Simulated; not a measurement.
**Geometry relaxation, with input and output: WS$_{2}$ (part 3 of 3)**

WS$_{2}$ (P3m1, 9 atoms in the cell); DFT PBE, scalar-relativistic, plane waves, PAW, no spin polarisation; cutoff 420 eV, 12×12×1 k-mesh, Gaussian smearing of 0.02 eV. The structure derives from a Materials Project entry. It belongs to a series of runs on one base structure; here: relaxed functional: PBE.

Geometry of the input (Å; fractional positions):
```
3.1830  0.0000  0.0000
-1.5915  2.7565  0.0000
0.0000  0.0000  28.5322
W  0.6667  0.3333  0.6593
W  0.3333  0.6667  0.8855
W  0.3333  0.6667  0.4344
S  0.6667  0.3333  0.9402
S  0.6667  0.3333  0.4890
S  0.3333  0.6667  0.7140
S  0.6667  0.3333  0.8308
S  0.6667  0.3333  0.3797
S  0.3333  0.6667  0.6046
```

### Output, continued
```
Harris-Foulkes:  -36574.319929 eV  (|F-HF|=1.53e-10)
Internal energy: -36574.319929 eV  (E = F + TS)
E sigma→0 (E₀):  -36574.319929 eV
Fermi energy:    5.345995 eV
--- Per-component energies (eV) ---
  E_band       = -1079.442704
  E_kinetic    = 1994.986240
  E_local      = -34666.765265  (includes V_loc(G=0)·N_el)
  E_nonlocal   = 171.736523
  E_hartree    = 16534.303717
  E_xc         = -1384.910529
  E_vxc        = -1242.946653  (∫ρ·V_xc dr)
  E_paw        = -29289.169620  (= ΣΔE_a)
  E_vpaw       = -405.061231  (= ΣTr[D̂ρ^β])
  E_aug_tail   = -0.000178  (compensation charges beyond the density's cutoff)
  E_ewald      = 10065.499182
  E_smearing   = -0.000000  (= −TS)
  E_closure    = 0.000000  (closes the sum)
  Σ components = -36574.319929   (vs F -36574.319929, Δ=0.00e0)
--- Forces (eV/Å), atoms counted from 1 ---
  atom   1  W     -0.00000000    -0.00000000     0.00002331
  atom   2  W      0.00000000     0.00000000    -0.00001135
  atom   3  W      0.00000000     0.00000000    -0.00003926
  atom   4  S      0.00000000    -0.00000000    -0.00067481
  atom   5  S      0.00000000    -0.00000000    -0.00099089
  atom   6  S     -0.00000000     0.00000000    -0.00093294
  atom   7  S      0.00000000     0.00000000     0.00092207
  atom   8  S      0.00000000    -0.00000000     0.00073840
  atom   9  S     -0.00000000     0.00000000     0.00096524
  max |Σ_I F_I| component: 2.29e-7 eV/Å
--- Stress (GPa, compression-positive) ---
        0.003463       0.000000      -0.000000
        0.000000       0.003463       0.000000
       -0.000000       0.000000      -0.002603
  P = ⅓ Tr σ = 0.0014 GPa (0.014 kbar)
--- Band table (eV; the first three rows and the last of 19) ---
  k-point 0: bands = ["-69.5848", "-69.5848", "-69.5848", "-33.8569", "-33.8569", "-33.8568", "-33.7087", "-33.7087", "-33.7087", "-33.7087", "-33.7087", "-33.7087", "-10.3512", "-10.3455", "-10.3399", "-8.7347", "-8.7223", "-8.7104", "-1.9881", "-1.9319", "-1.8758", "1.5400", "1.5400", "1.5402", "1.5402", "1.5404", "1.5404", "2.0824", "2.2743", "2.4825", "2.7636", "2.7636", "2.7644", "2.7644", "2.7653", "2.7653", "4.2093", "4.3617", "4.5040", "7.2523", "7.2523", "7.2527", "7.2527", "7.2529", "7.2529", "7.3974", "7.3974", "7.4015"]
  k-point 1: bands = ["-69.5837", "-69.5837", "-69.5837", "-33.8529", "-33.8528", "-33.8528", "-33.7311", "-33.7311", "-33.7311", "-33.7139", "-33.7139", "-33.7139", "-10.2379", "-10.2322", "-10.2267", "-8.6926", "-8.6806", "-8.6692", "-1.8520", "-1.7959", "-1.7397", "1.2437", "1.2442", "1.2446", "1.6509", "1.6513", "1.6516", "1.7576", "1.8772", "1.9874", "2.5854", "2.5864", "2.5873", "2.9001", "2.9629", "3.0500", "4.1728", "4.2999", "4.4149", "7.0869", "7.1185", "7.1479", "7.1493", "7.1779", "7.1923", "7.2957", "7.3006", "7.3053"]
  k-point 2: bands = ["-69.5807", "-69.5807", "-69.5807", "-33.8419", "-33.8418", "-33.8418", "-33.7919", "-33.7918", "-33.7918", "-33.7281", "-33.7281", "-33.7281", "-9.9154", "-9.9097", "-9.9042", "-8.5730", "-8.5623", "-8.5521", "-1.4846", "-1.4295", "-1.3742", "0.5568", "0.5585", "0.5602", "1.1658", "1.2355", "1.2990", "1.9566", "1.9573", "1.9580", "2.1695", "2.1707", "2.1719", "2.8919", "2.9765", "3.0749", "3.9649", "4.0274", "4.0807", "6.6276", "6.7358", "6.8632", "7.0762", "7.0822", "7.0879", "7.1328", "7.1884", "7.2326"]
  k-point 18: bands = ["-69.5664", "-69.5664", "-69.5664", "-33.9525", "-33.9524", "-33.9524", "-33.9201", "-33.9201", "-33.9201", "-33.7890", "-33.7890", "-33.7890", "-7.9384", "-7.9381", "-7.9381", "-7.8227", "-7.8224", "-7.8224", "-1.3464", "-1.3418", "-1.3373", "-0.9441", "-0.9439", "-0.9438", "-0.0846", "-0.0768", "-0.0693", "0.5041", "0.5051", "0.5064", "1.1534", "1.1542", "1.1558", "2.0170", "2.0175", "2.0188", "4.3699", "4.3789", "4.3878", "6.1884", "6.1884", "6.1885", "7.6325", "7.7152", "7.7996", "8.3805", "8.3841", "8.3867"]
--- Relaxed structure (9 steps of the walk, 9 accepted, 1 SCFs on fresh bases) ---
  F+E_penalty+E_count = -36574.31992942 eV   max|allowed force component| = 9.909e-4 eV/Å   (the final SCF, on the basis selected at the relaxed cell)
  cell:  # Å, volume = 265.9065 Å³
    - [3.187527216534057, 2.8909086681724087e-11, 2.482473565174036e-17]
    - [-1.5937636082920645, 2.7604795447583403, -1.77424228443726e-17]
    - [2.2253062033819347e-16, -5.517040934516217e-17, 30.219721235670328]
  atoms:
    - { symbol: W, position: [0.6666666666666667, 0.3333333333333333, 0.6596770011795465] }
    - { symbol: W, position: [0.3333333333333333, 0.6666666666666666, 0.9055275293185251] }
    - { symbol: W, position: [0.3333333333333333, 0.6666666666666666, 0.4139734848942104] }
    - { symbol: S, position: [0.6666666666666666, 0.3333333333333333, 0.9575183584179443] }
    - { symbol: S, position: [0.6666666666666666, 0.3333333333333333, 0.4659672107169559] }
    - { symbol: S, position: [0.33333333333333326, 0.6666666666666666, 0.7116702539777542] }
    - { symbol: S, position: [0.6666666666666667, 0.3333333333333333, 0.8535338497209245] }
    - { symbol: S, position: [0.6666666666666666, 0.3333333333333333, 0.36198254456516993] }
    - { symbol: S, position: [0.33333333333333326, 0.6666666666666666, 0.6076837572089685] }
```

### Trajectory as extended XYZ (Å, eV, eV/Å), 10 frames, from step=1 to step=10
```
9
Lattice="3.1830 0.0000 0.0000 -1.5915 2.7565 0.0000 0.0000 0.0000 28.5322" Properties=species:S:1:pos:R:3:forces:R:3 step=1 energy=-36574.26934 pressure_GPa=1.24
W     1.5915    0.9188   18.8109    0.0000   0.0000   0.0040
W     0.0000    1.8377   25.2662    0.0000   0.0000   0.0022
W     0.0000    1.8377   12.3933    0.0000   0.0000  -0.0116
S     1.5915    0.9188   26.8256    0.0000   0.0000   0.2643
S     1.5915    0.9188   13.9531    0.0000   0.0000   0.2033
S     0.0000    1.8377   20.3706    0.0000   0.0000   0.2105
S     1.5915    0.9188   23.7059    0.0000   0.0000  -0.2007
S     1.5915    0.9188   10.8340    0.0000   0.0000  -0.2655
S     0.0000    1.8377   17.2513    0.0000   0.0000  -0.2064
9
Lattice="3.1904 0.0000 0.0000 -1.5952 2.7630 0.0000 0.0000 0.0000 29.1361" Properties=species:S:1:pos:R:3:forces:R:3 step=2 energy=-36574.30514 pressure_GPa=-0.23
W     1.5952    0.9210   19.2288    0.0000   0.0000  -0.0001
W     0.0000    1.8420   25.9607    0.0000   0.0000   0.0190
W     0.0000    1.8420   12.4759    0.0000   0.0000  -0.0174
S     1.5952    0.9210   27.5349    0.0000   0.0000  -0.0789
S     1.5952    0.9210   14.0495    0.0000   0.0000  -0.0854
S     0.0000    1.8420   20.8007    0.0000   0.0000  -0.0538
S     1.5952    0.9210   24.3871    0.0000   0.0000   0.0883
S     1.5952    0.9210   10.9018    0.0000   0.0000   0.0763
S     0.0000    1.8420   17.6570    0.0000   0.0000   0.0519
9
Lattice="3.1905 0.0000 0.0000 -1.5952 2.7630 0.0000 0.0000 0.0000 29.4451" Properties=species:S:1:pos:R:3:forces:R:3 step=3 energy=-36574.31295 pressure_GPa=-0.03
W     1.5952    0.9210   19.4248    0.0000   0.0000  -0.0004
W     0.0000    1.8420   26.3512    0.0000   0.0000   0.0068
W     0.0000    1.8420   12.5010    0.0000   0.0000  -0.0058
S     1.5952    0.9210   27.9207    0.0000   0.0000   0.0115
S     1.5952    0.9210   14.0706    0.0000   0.0000   0.0015
S     0.0000    1.8420   20.9942    0.0000   0.0000   0.0041
S     1.5952    0.9210   24.7818    0.0000   0.0000  -0.0041
S     1.5952    0.9210   10.9315    0.0000   0.0000  -0.0099
S     0.0000    1.8420   17.8554    0.0000   0.0000  -0.0036
9
Lattice="3.1814 0.0000 0.0000 -1.5907 2.7551 0.0000 0.0000 0.0000 29.8413" Properties=species:S:1:pos:R:3:forces:R:3 step=4 energy=-36574.31590 pressure_GPa=0.23
W     1.5907    0.9184   19.6811    0.0000   0.0000  -0.0001
W     0.0000    1.8368   26.8482    0.0000   0.0000  -0.0021
W     0.0000    1.8368   12.5319    0.0000   0.0000   0.0016
S     1.5907    0.9184   28.4215    0.0000   0.0000  -0.0003
S     1.5907    0.9184   14.1055    0.0000   0.0000  -0.0084
S     0.0000    1.8368   21.2551    0.0000   0.0000  -0.0167
S     1.5907    0.9184   25.2746    0.0000   0.0000   0.0077
S     1.5907    0.9184   10.9586    0.0000   0.0000   0.0008
S     0.0000    1.8368   18.1071    0.0000   0.0000   0.0172
9
Lattice="3.1877 0.0000 0.0000 -1.5938 2.7606 0.0000 0.0000 0.0000 30.0668" Properties=species:S:1:pos:R:3:forces:R:3 step=5 energy=-36574.31765 pressure_GPa=0.07
W     1.5938    0.9202   19.8285    0.0000   0.0000   0.0002
W     0.0000    1.8404   27.1342    0.0000   0.0000  -0.0026
W     0.0000    1.8404   12.5447    0.0000   0.0000   0.0020
S     1.5938    0.9202   28.7041    0.0000   0.0000   0.0234
S     1.5938    0.9202   14.1148    0.0000   0.0000   0.0200
S     0.0000    1.8404   21.3986    0.0000   0.0000   0.0182
S     1.5938    0.9202   25.5641    0.0000   0.0000  -0.0187
S     1.5938    0.9202   10.9749    0.0000   0.0000  -0.0245
S     0.0000    1.8404   18.2584    0.0000   0.0000  -0.0181
9
Lattice="3.1879 0.0000 0.0000 -1.5940 2.7608 0.0000 0.0000 0.0000 30.1509" Properties=species:S:1:pos:R:3:forces:R:3 step=6 energy=-36574.31778 pressure_GPa=0.01
W     1.5940    0.9203   19.8839    0.0000   0.0000   0.0001
W     0.0000    1.8405   27.2459    0.0000   0.0000  -0.0003
W     0.0000    1.8405   12.5441    0.0000   0.0000   0.0001
S     1.5940    0.9203   28.8166    0.0000   0.0000   0.0063
S     1.5940    0.9203   14.1149    0.0000   0.0000   0.0046
S     0.0000    1.8405   21.4547    0.0000   0.0000   0.0049
S     1.5940    0.9203   25.6752    0.0000   0.0000  -0.0049
S     1.5940    0.9203   10.9735    0.0000   0.0000  -0.0062
S     0.0000    1.8405   18.3132    0.0000   0.0000  -0.0046
9
Lattice="3.1877 0.0000 0.0000 -1.5939 2.7606 0.0000 0.0000 0.0000 30.2158" Properties=species:S:1:pos:R:3:forces:R:3 step=7 energy=-36574.31779 pressure_GPa=-0.01
W     1.5939    0.9202   19.9280    0.0000   0.0000   0.0001
W     0.0000    1.8404   27.3357    0.0000   0.0000   0.0005
W     0.0000    1.8404   12.5387    0.0000   0.0000  -0.0005
S     1.5939    0.9202   28.9069    0.0000   0.0000  -0.0011
S     1.5939    0.9202   14.1099    0.0000   0.0000  -0.0012
S     0.0000    1.8404   21.4991    0.0000   0.0000  -0.0006
S     1.5939    0.9202   25.7645    0.0000   0.0000   0.0011
S     1.5939    0.9202   10.9676    0.0000   0.0000   0.0009
S     0.0000    1.8404   18.3568    0.0000   0.0000   0.0007
9
Lattice="3.1876 0.0000 0.0000 -1.5938 2.7606 0.0000 0.0000 0.0000 30.2246" Properties=species:S:1:pos:R:3:forces:R:3 step=8 energy=-36574.31779 pressure_GPa=-0.01
W     1.5938    0.9202   19.9350    0.0000   0.0000   0.0001
W     0.0000    1.8404   27.3529    0.0000   0.0000   0.0003
W     0.0000    1.8404   12.5318    0.0000   0.0000  -0.0003
S     1.5938    0.9202   28.9241    0.0000   0.0000  -0.0009
S     1.5938    0.9202   14.1031    0.0000   0.0000  -0.0011
S     0.0000    1.8404   21.5062    0.0000   0.0000  -0.0006
S     1.5938    0.9202   25.7817    0.0000   0.0000   0.0010
S     1.5938    0.9202   10.9607    0.0000   0.0000   0.0008
S     0.0000    1.8404   18.3638    0.0000   0.0000   0.0008
9
Lattice="3.1875 0.0000 0.0000 -1.5938 2.7605 0.0000 0.0000 0.0000 30.2197" Properties=species:S:1:pos:R:3:forces:R:3 step=9 energy=-36574.31781 pressure_GPa=-0.00
W     1.5938    0.9202   19.9353    0.0000   0.0000   0.0000
W     0.0000    1.8403   27.3648    0.0000   0.0000   0.0000
W     0.0000    1.8403   12.5102    0.0000   0.0000   0.0000
S     1.5938    0.9202   28.9359    0.0000   0.0000  -0.0004
S     1.5938    0.9202   14.0814    0.0000   0.0000  -0.0007
S     0.0000    1.8403   21.5065    0.0000   0.0000  -0.0006
S     1.5938    0.9202   25.7936    0.0000   0.0000   0.0006
S     1.5938    0.9202   10.9390    0.0000   0.0000   0.0005
S     0.0000    1.8403   18.3640    0.0000   0.0000   0.0007
9
Lattice="3.1875 0.0000 0.0000 -1.5938 2.7605 0.0000 0.0000 0.0000 30.2197" Properties=species:S:1:pos:R:3:forces:R:3 step=10 energy=-36574.31993 pressure_GPa=0.00
W     1.5938    0.9202   19.9353    0.0000   0.0000   0.0000
W     0.0000    1.8403   27.3648    0.0000   0.0000   0.0000
W     0.0000    1.8403   12.5102    0.0000   0.0000   0.0000
S     1.5938    0.9202   28.9359    0.0000   0.0000  -0.0007
S     1.5938    0.9202   14.0814    0.0000   0.0000  -0.0010
S     0.0000    1.8403   21.5065    0.0000   0.0000  -0.0009
S     1.5938    0.9202   25.7936    0.0000   0.0000   0.0009
S     1.5938    0.9202   10.9390    0.0000   0.0000   0.0007
S     0.0000    1.8403   18.3640    0.0000   0.0000   0.0010
```

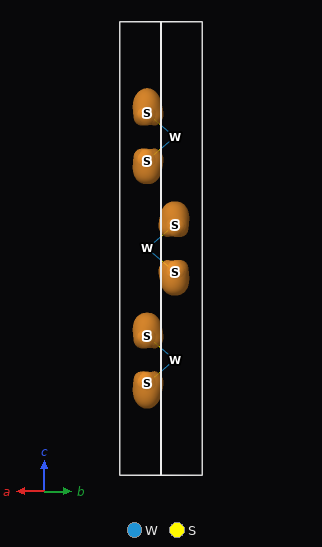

Figure 1. Isosurface of the ELF at 0.75 (orange), seen along [110]. Core shells and regions of very low density are left out. Sticks mark near contacts. The outline is the cell set on symmetry axes. Along the contacts the grid gives the following. W–S (2.42 Å): the ELF is about 0.50 at the midpoint. The plotted fields are those of the smooth pseudo-waves, so they aren't physical inside the PAW spheres.

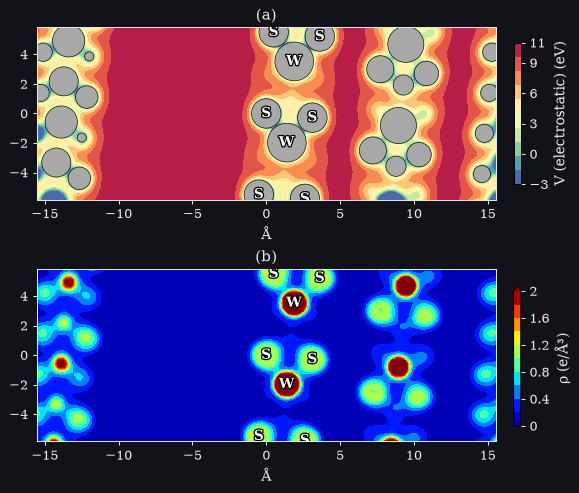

Figure 2. (a) electrostatic potential energy of an electron; (b) valence charge density (pseudo) on the (111) plane of the conventional cell. Grey discs, where drawn, cover atomic cores. Atoms in the plane: W and S. W–S (2.42 Å): the density is about 0.62 e/Å³ at the midpoint. The density dies away to nearly zero in the voids. Outside the cores the potential energy rises away from the atoms and is highest about 2.5 Å from the nearest atoms; outside the discs it spans about 12 eV, and its zero is arbitrary.

Timing: the PBE cell relaxation behind this (9 atoms in its input) took 5.3 min on 2 threads of AMD EPYC (Zen 3), with a peak memory of 0.63 GiB. The command was `dft run input.yaml --threads 2 --pin off --max-ram 5120MiB --backend cpu --events-out ev --progress --plain --runs-dir out`. The host was shared with other jobs. The program was a development build.
